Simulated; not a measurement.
Run report: AlP, geometry relaxation

The run: geometry relaxation of AlP (P6₃mc, 4 atoms in the cell). Method and program: DFT PBEsol, scalar-relativistic, plane waves, PAW, PAW set soft_1, no spin polarisation.

The structure derives from a Materials Project entry.

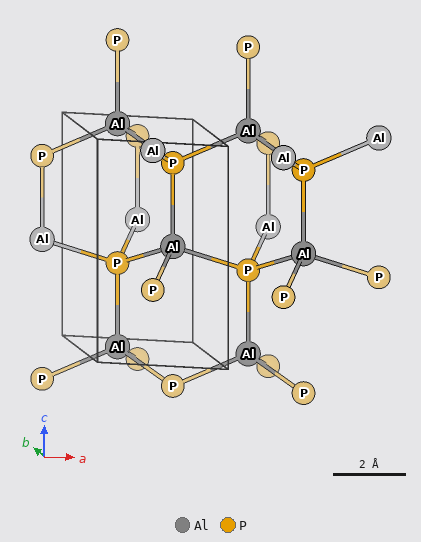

Fig. 1: The structure as given in the input (ball-and-stick view of the cell of the calculation, repeated 2 × 1 × 1, seen slightly off an axis; neighbours outside the cell are drawn fainter). Near neighbours in the crystal (not all of them lie inside the picture): Al has 4 P at 2.32 to 2.39 Å; P has 4 Al at 2.32 to 2.39 Å.

**Key numbers**

- outcome: converged
- space group (tolerance 0.01 Å): P6₃mc (186)
- electrons treated: 16
- free energy: −2531.4093 eV
- Fermi energy: 6.418 eV
- gap on the k-point mesh: 1.81 eV
- pressure: 3.76 GPa
- final volume: 78.59 Å³
- largest force (length of the vector) at the end: 0.005 eV/Å
- final cell: a = 3.776 Å, b = 3.776 Å, c = 6.366 Å, α = 90.00°, β = 90.00°, γ = 120.00°
- hardware: 1 thread of AMD EPYC (Zen 5), 64 GiB of memory available, shared host
- wall time: 6.9 s
- peak memory: 0.41 GiB

**Remarks**

The program warns: the PAW datasets were made with another functional; the SCF threshold is looser than advised for the printed stress.

**Input file**
```yaml
crystal:
  lattice:
    - [3.7756933319, 0.0, 0.0]
    - [-1.887846666, 3.2698463423, 0.0]
    - [0.0, 0.0, 6.3658189575]
  atoms:
    - { symbol: Al, position: [0.3333333333, 0.6666666667, 7.94283e-05] }
    - { symbol: Al, position: [0.6666666667, 0.3333333333, 0.5000794283] }
    - { symbol: P, position: [0.3333333333, 0.6666666667, 0.3749205717] }
    - { symbol: P, position: [0.6666666667, 0.3333333333, 0.8749205717] }
basis:
  ecutwfc: 420
kpoints:
  mp_grid: { grid: [9, 9, 6] }
hamiltonian:
  xc: pbesol
  pseudopotentials: { kind: paw, paw: { folder: soft_1 } }
scf:
  occupations: { method: gaussian, width: 0.05 }
output:
  forces: true
  stress: true
  eigenvalues: true
  write_density: true
  write_potential: true
  elf: true
  volumetric_format: npy
relax:
  adjacent_minimum: "off"
  f_tol: 0.01
  max_steps: 30
```

Run as:
```bash
dft run input.yaml --threads 1 --pin off --max-ram 2048MiB --backend cpu --events-out ev --progress --plain --runs-dir out
```

**The program's output**
```
Warning: [file] the record states the generating functional pbe (its physics header spells it `PBE`), which answers neither for hamiltonian.xc's functional nor for the pbesol family's — results may be inconsistent (PPs are generated against a specific XC)
Warning: [file] the record states the generating functional pbe (its physics header spells it `PBE`), which answers neither for hamiltonian.xc's functional nor for the pbesol family's — results may be inconsistent (PPs are generated against a specific XC)
Warning: output.stress: scf.convergence.dr2_threshold = 1e-7 eV (the SCF's general default) is looser than the 4e-10 eV advised for a printed stress (1e-10 eV for each atom of the cell: 4). What an SCF threshold leaves in a stress goes as its square root, and in the free energy as the threshold itself, and one threshold admits the most on a small cell: of the crystals measured, under no hybrid functional and no lock of the moments, on runs that ended without the residual-converged pass, on stresses that held no estimate of that error, the worst erred by over 100 MPa in a component at 1e-7 eV an atom and by under 5 at 1e-10. Every solve of this run answers to scf.convergence.dr2_threshold, and the tensor of one is reported: a single SCF on the reported geometry and on this run's grids (its basis.xc_grid and basis.ecutrho_ratio typed), with scf.convergence.dr2_threshold at 4e-10 eV or tighter, prints it and tightens no other solve. Else set scf.convergence.dr2_threshold to 4e-10 eV or tighter. The threshold is an SCF's pass mark: one that does not reach it within its budget of iterations ends unconverged, or closes short of it on a stop that the run arms, and scf.convergence.dr2_threshold's page says what that costs each kind of run
Engine: dft, x86_64-unknown-linux-gnu
Pseudopotentials: kind: paw
Pseudopotential: Al, paw, valence charge 3, recommended cutoff 420 eV (normal), [file]
Pseudopotential: P, paw, valence charge 5, recommended cutoff 420 eV (normal), [file]
Functional definition: PBEsol
  exchange = pbesol_x
  correlation = pbesol_c
Crystal: 4 atoms, lattice volume = 78.592 Å³
Basis set: ecut = 420 eV, 1533 PW (Γ), exchange–correlation on 54×54×90 points (8 copies of the dense FFT grid, shifted against one another)
Bands: 12, of which v1, the nominal top of the filled ones, is band 8 counted from 1 (7 counted from 0)
Symmetry: 12 space group operations
Space group: P63mc (ITA 186), of the structure as read, at distance tolerance 4.3e-5 Å
k-points: 48 of 486 (time reversal used)
Non-local potential: Al, projectors of the file, l = 0: 2, l = 1: 2, l = 2: 1
Non-local potential: P, projectors of the file, l = 0: 2, l = 1: 2, l = 2: 1
PAW form: soft (Blöchl's): semilocal exchange-correlation on the pseudo side does not see the compensation charge
PAW frozen core: Al, regenerated for the run's functional, and the local potential with it (the file was generated under x = pbe(κ = 0.804, μ = 0.2195149727645171), c = pbe(β = 0.06672455060314922))
PAW frozen core: P, regenerated for the run's functional, and the local potential with it (the file was generated under x = pbe(κ = 0.804, μ = 0.2195149727645171), c = pbe(β = 0.06672455060314922))
PAW one-centre angular grid: Al, 110 points (default); XC on 64 Gauss nodes
PAW one-centre angular grid: P, 110 points (default); XC on 64 Gauss nodes
Initial density: superposition of atomic densities (chi_scale 0.1, normalization cell, long waves kept (reshape's long-wave potential 0.00 eV rms))
Initial wavefunctions: pseudopotential atomic-orbital guess
Functional: x = pbesol(κ = 0.804, μ = 0.12345679012345678), c = pbesol(β = 0.046)
SCF iter   1: F=—  HF=-2532.073006 eV  |F-HF|=—  |Δ(HF+E_count)|=         —  Δρ=4.56e-2  dr2=2.04e0  ethr=3.10e-3  ⟨swp⟩=7.2  Hψ=4626  notcnv=0
preconditioner: auto → none  [insulator: Δε(μ)=2.484 eV  Ē_g=8.857 eV  σ=0.050 eV  W_gap=1.00  n_scr=10 (ndim 8)  ℏωp=16.8 eV  f_vac=0.000  D(μ)=0.00/eV (n_scr^D=0)  ε∞_Penn≈4.6]
SCF iter   2: F=—  HF=-2531.456018 eV  |F-HF|=—  |Δ(HF+E_count)|=   6.17e-1  Δρ=1.84e-2  dr2=1.82e-1  ethr=3.10e-3  ⟨swp⟩=3.0  Hψ=1697  notcnv=0
SCF iter   3: F=—  HF=-2531.405970 eV  |F-HF|=—  |Δ(HF+E_count)|=   5.00e-2  Δρ=5.79e-3  dr2=2.05e-2  ethr=1.14e-3  ⟨swp⟩=1.5  Hψ=616  notcnv=0
SCF iter   4: F=—  HF=-2531.400583 eV  |F-HF|=—  |Δ(HF+E_count)|=   5.39e-3  Δρ=4.61e-4  dr2=1.44e-4  ethr=1.28e-4  ⟨swp⟩=2.7  Hψ=955  notcnv=0
SCF iter   5: F=—  HF=-2531.400606 eV  |F-HF|=—  |Δ(HF+E_count)|=   2.33e-5  Δρ=8.05e-5  dr2=3.70e-6  ethr=8.97e-7  ⟨swp⟩=2.4  Hψ=964  notcnv=0
SCF iter   6: F=-2531.400606 eV  HF=-2531.400606 eV  |F-HF|=2.56e-8  |Δ(HF+E_count)|=   1.37e-7  Δρ=2.25e-5  dr2=2.27e-7  ethr=1.56e-8  ⟨swp⟩=13.8  Hψ=5462  notcnv=0
SCF 1 converged in 6 iterations: F = -2531.400606 eV  dr2 = 2.27e-7
  Residual-converged pass: ⟨swp⟩=1.0  Hψ=768  notcnv=0  max |occ|·‖R‖ = 7.0e-9 eV (tolerance 1.0e-8 eV)  dr2=2.27e-7  dr2_onsite=1.14e-8  max |Δocc| = 3.3e-167
  greatest PAW one-centre occupation: 0.772 electrons in one spin orbital (limit 2), on the P atom at site 3 (counted from 0), in its partial waves of l = 0
relax step   1: F+E_penalty+E_count = -2531.40060608 eV  Δ(F+E_penalty+E_count) = +0.000e0 eV  max|allowed force component| = 2.948e-1 eV/Å  Δτ_max = 0.0000 Å  (6 SCF iters, dr2 threshold 2.50e-6 eV, accepted)
Initial density: handed on by an earlier stage of this run
Initial wavefunctions: those handed on with the density
iter 1 solved again at ethr=2.47e-6 eV; its pass at ethr=3.10e-3 eV (dr2=3.96e-4 eV) is discarded
SCF iter   1: F=—  HF=-2531.407997 eV  |F-HF|=—  |Δ(HF+E_count)|=         —  Δρ=7.26e-4  dr2=4.53e-4  ethr=2.47e-6  ⟨swp⟩=2.5  Hψ=3074  notcnv=0
preconditioner: auto → none  [insulator: Δε(μ)=1.859 eV  Ē_g=8.542 eV  σ=0.050 eV  W_gap=1.00  n_scr=10 (ndim 8)  ℏωp=16.8 eV  f_vac=0.000  D(μ)=0.00/eV (n_scr^D=0)  ε∞_Penn≈4.8]
SCF iter   2: F=—  HF=-2531.407890 eV  |F-HF|=—  |Δ(HF+E_count)|=   1.07e-4  Δρ=2.90e-4  dr2=4.39e-5  ethr=2.47e-6  ⟨swp⟩=2.5  Hψ=932  notcnv=0
SCF iter   3: F=-2531.407887 eV  HF=-2531.407888 eV  |F-HF|=5.54e-8  |Δ(HF+E_count)|=   2.63e-6  Δρ=7.60e-5  dr2=3.00e-6  ethr=3.39e-8  ⟨swp⟩=13.3  Hψ=5393  notcnv=0
SCF 2 converged in 3 iterations: F = -2531.407887 eV  dr2 = 3.00e-6
  Residual-converged pass: ⟨swp⟩=1.0  Hψ=770  notcnv=0  max |occ|·‖R‖ = 7.0e-9 eV (tolerance 1.0e-8 eV)  dr2=3.00e-6  dr2_onsite=4.06e-7  max |Δocc| = 3.1e-161
relax step   2: F+E_penalty+E_count = -2531.40788747 eV  Δ(F+E_penalty+E_count) = -7.281e-3 eV  max|allowed force component| = 1.231e-1 eV/Å  Δτ_max = 0.0087 Å  (3 SCF iters, dr2 threshold 5.43e-6 eV, accepted)
SCF iter   1: F=—  HF=-2531.409412 eV  |F-HF|=—  |Δ(HF+E_count)|=         —  Δρ=5.81e-4  dr2=2.76e-4  ethr=1.41e-5  ⟨swp⟩=3.0  Hψ=2049  notcnv=0
preconditioner: auto → none  [insulator: Δε(μ)=1.810 eV  Ē_g=8.540 eV  σ=0.050 eV  W_gap=1.00  n_scr=10 (ndim 8)  ℏωp=16.8 eV  f_vac=0.000  D(μ)=0.00/eV (n_scr^D=0)  ε∞_Penn≈4.8]
SCF iter   2: F=—  HF=-2531.409346 eV  |F-HF|=—  |Δ(HF+E_count)|=   6.58e-5  Δρ=2.44e-4  dr2=3.14e-5  ethr=1.72e-6  ⟨swp⟩=2.2  Hψ=1130  notcnv=0
SCF iter   3: F=—  HF=-2531.409345 eV  |F-HF|=—  |Δ(HF+E_count)|=   1.05e-6  Δρ=5.41e-5  dr2=1.50e-6  ethr=1.96e-7  ⟨swp⟩=1.7  Hψ=705  notcnv=0
SCF iter   4: F=-2531.409345 eV  HF=-2531.409345 eV  |F-HF|=1.33e-8  |Δ(HF+E_count)|=   1.98e-7  Δρ=4.71e-6  dr2=2.15e-8  ethr=5.92e-9  ⟨swp⟩=12.1  Hψ=5085  notcnv=0
SCF 3 converged in 4 iterations: F = -2531.409345 eV  dr2 = 2.15e-8
  greatest PAW one-centre occupation: 0.772 electrons in one spin orbital (limit 2), on the P atom at site 2 (counted from 0), in its partial waves of l = 0
relax step   3: F+E_penalty+E_count = -2531.40934495 eV  Δ(F+E_penalty+E_count) = -1.457e-3 eV  max|allowed force component| = 4.791e-3 eV/Å  Δτ_max = 0.0061 Å  (4 SCF iters, dr2 threshold 9.48e-7 eV, accepted)
iter 1 solved again at ethr=1.43e-10 eV; its pass at ethr=3.10e-3 eV (dr2=2.28e-8 eV) is discarded
SCF iter   1: F=—  HF=-2531.409337 eV  |F-HF|=—  |Δ(HF+E_count)|=         —  Δρ=4.86e-6  dr2=2.29e-8  ethr=1.43e-10  ⟨swp⟩=1.0  Hψ=2304  notcnv=0
preconditioner: auto → none  [insulator: Δε(μ)=1.813 eV  Ē_g=8.540 eV  σ=0.050 eV  W_gap=1.00  n_scr=10 (ndim 8)  ℏωp=16.8 eV  f_vac=0.000  D(μ)=0.00/eV (n_scr^D=0)  ε∞_Penn≈4.8]
SCF iter   2: F=-2531.409345 eV  HF=-2531.409345 eV  |F-HF|=3.48e-10  |Δ(HF+E_count)|=   7.86e-6  Δρ=1.51e-6  dr2=7.77e-10  ethr=1.43e-10  ⟨swp⟩=8.7  Hψ=3437  notcnv=0
SCF 4 converged in 2 iterations: F = -2531.409345 eV  dr2 = 7.77e-10
relax step   4: F+E_penalty+E_count = -2531.40934496 eV  Δ(F+E_penalty+E_count) = -7.684e-9 eV  max|allowed force component| = 4.772e-3 eV/Å  Δτ_max = 0.0000 Å  (2 SCF iters, accepted)
```

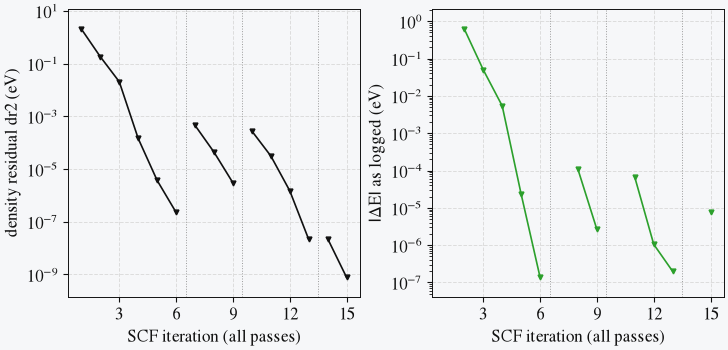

Fig. 2: Convergence of the self-consistent field: density residual dr2 and size of the energy change against the SCF iteration. The dotted lines part the SCF passes of the relaxation: geometry steps, rejected trials and re-solves on a re-selected basis. The passes take 6, 3, 4 and 2 iterations.

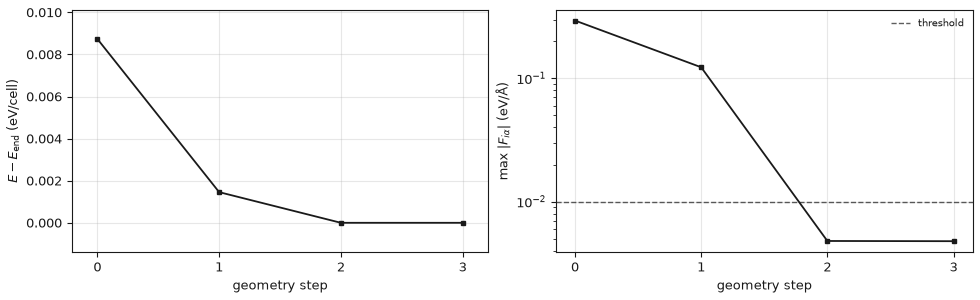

Fig. 3: Progress of the relaxation, step by step (the first geometry is step 0 here and step 1 in the log). The energy falls by 8.7 meV per cell of the calculation in 3 geometry steps. The largest force component goes from 0.29 to 0.0048 eV/Å. The largest moves, 0.015 Å, are those of Al1, Al2, P3 and P4. Largest moves by element: P 0.015 Å, Al 0.015 Å. The lattice vectors keep their values. Distances before and after: Al1–P3 2.386 → 2.357 Å, Al1–P4 2.321 → 2.331 Å. The space group stays P6_3mc (No. 186). (Atoms are counted from 1 in the order of the input.)

```
SCF converged after 2 iterations
Free energy (F): -2531.409345 eV
Harris-Foulkes:  -2531.409345 eV  (|F-HF|=3.48e-10)
Internal energy: -2531.409345 eV  (E = F + TS)
E sigma→0 (E₀):  -2531.409345 eV
Fermi energy:    6.417883 eV
--- Per-component energies (eV) ---
  E_band       = 12.438723
  E_kinetic    = 186.101407
  E_local      = -151.911543  (includes V_loc(G=0)·N_el)
  E_nonlocal   = 86.289954
  E_hartree    = 48.573958
  E_xc         = -220.504697
  E_vxc        = -182.533817  (∫ρ·V_xc dr)
  E_paw        = -2000.412048  (= ΣΔE_a)
  E_vpaw       = -22.655128  (= ΣTr[D̂ρ^β])
  E_aug_tail   = -0.000005  (compensation charges beyond the density's cutoff)
  E_ewald      = -479.676841
  E_core_change = 0.130470  (= ΣΔE_core)
  E_smearing   = -0.000000  (= −TS)
  E_closure    = -0.000000  (closes the sum)
  Σ components = -2531.409345   (vs F -2531.409345, Δ=0.00e0)
--- Forces (eV/Å), atoms counted from 1 ---
  atom   1  Al     0.00000000    -0.00000000    -0.00477486
  atom   2  Al    -0.00000000     0.00000000    -0.00477486
  atom   3  P      0.00000000    -0.00000000     0.00476904
  atom   4  P     -0.00000000     0.00000000     0.00476904
  max |Σ_I F_I| component: 1.16e-5 eV/Å
--- Stress (GPa, compression-positive) ---
        4.866335       0.000000       0.000000
        0.000000       4.866335      -0.000000
        0.000000       0.000000       1.551482
  P = ⅓ Tr σ = 3.7614 GPa (37.614 kbar)
--- Band table (eV; the first three rows and the last of 48) ---
  k-point 0: bands = ["-6.4121", "-4.7226", "-0.5056", "4.6188", "4.6188", "5.1325", "5.5114", "5.5114", "8.1653", "8.7223", "9.7817", "9.7817"]
  k-point 1: bands = ["-6.3349", "-4.9057", "-0.1682", "4.4743", "4.6690", "4.6690", "5.4394", "5.4394", "8.2553", "9.3872", "9.8232", "9.8232"]
  k-point 2: bands = ["-6.1087", "-5.3162", "0.6993", "3.1997", "4.8118", "4.8118", "5.2536", "5.2536", "8.5187", "9.4245", "9.9781", "9.9781"]
  k-point 47: bands = ["-4.0307", "-4.0307", "0.0539", "0.0539", "1.7633", "1.7633", "4.0270", "4.0270", "8.3665", "8.3665", "9.8441", "9.8441"]
--- Relaxed structure (4 steps of the walk, 4 accepted, 0 SCFs on fresh bases) ---
  F+E_penalty+E_count = -2531.40934496 eV   max|allowed force component| = 4.772e-3 eV/Å
  atoms:
    - { symbol: Al, position: [0.33333333333333337, 0.6666666666666666, 0.0024029546403977675] }
    - { symbol: Al, position: [0.6666666666666667, 0.33333333333333337, 0.5024029546403977] }
    - { symbol: P, position: [0.33333333333333337, 0.6666666666666666, 0.3725970453596023] }
    - { symbol: P, position: [0.6666666666666667, 0.33333333333333337, 0.8725970453596024] }
```

**Trajectory as extended XYZ (Å, eV, eV/Å), 4 frames, from step=1 to step=4**
```
4
Lattice="3.7757 0.0000 0.0000 -1.8878 3.2698 0.0000 0.0000 0.0000 6.3658" Properties=species:S:1:pos:R:3:forces:R:3 step=1 energy=-2531.40061
Al    0.0000    2.1799    0.0005    0.0000   0.0000   0.2949
Al    1.8878    1.0899    3.1834    0.0000   0.0000   0.2949
P     0.0000    2.1799    2.3867    0.0000   0.0000  -0.2947
P     1.8878    1.0899    5.5696    0.0000   0.0000  -0.2947
4
Lattice="3.7757 0.0000 0.0000 -1.8878 3.2698 0.0000 0.0000 0.0000 6.3658" Properties=species:S:1:pos:R:3:forces:R:3 step=2 energy=-2531.40789
Al    0.0000    2.1799    0.0092    0.0000   0.0000   0.1229
Al    1.8878    1.0899    3.1921    0.0000   0.0000   0.1229
P     0.0000    2.1799    2.3780    0.0000   0.0000  -0.1234
P     1.8878    1.0899    5.5609    0.0000   0.0000  -0.1234
4
Lattice="3.7757 0.0000 0.0000 -1.8878 3.2698 0.0000 0.0000 0.0000 6.3658" Properties=species:S:1:pos:R:3:forces:R:3 step=3 energy=-2531.40935
Al    0.0000    2.1799    0.0153    0.0000   0.0000  -0.0048
Al    1.8878    1.0899    3.1982    0.0000   0.0000  -0.0048
P     0.0000    2.1799    2.3719    0.0000   0.0000   0.0048
P     1.8878    1.0899    5.5548    0.0000   0.0000   0.0048
4
Lattice="3.7757 0.0000 0.0000 -1.8878 3.2698 0.0000 0.0000 0.0000 6.3658" Properties=species:S:1:pos:R:3:forces:R:3 step=4 energy=-2531.40935
Al    0.0000    2.1799    0.0153    0.0000   0.0000  -0.0048
Al    1.8878    1.0899    3.1982    0.0000   0.0000  -0.0048
P     0.0000    2.1799    2.3719    0.0000   0.0000   0.0048
P     1.8878    1.0899    5.5548    0.0000   0.0000   0.0048
```

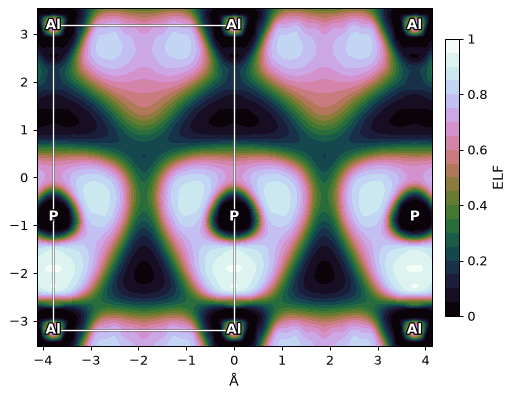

Fig. 4: ELF on the (010) plane of the conventional cell. The section cuts through Al and P sites. In a PAW calculation such maps are meaningful between the atoms, not at the nuclei.
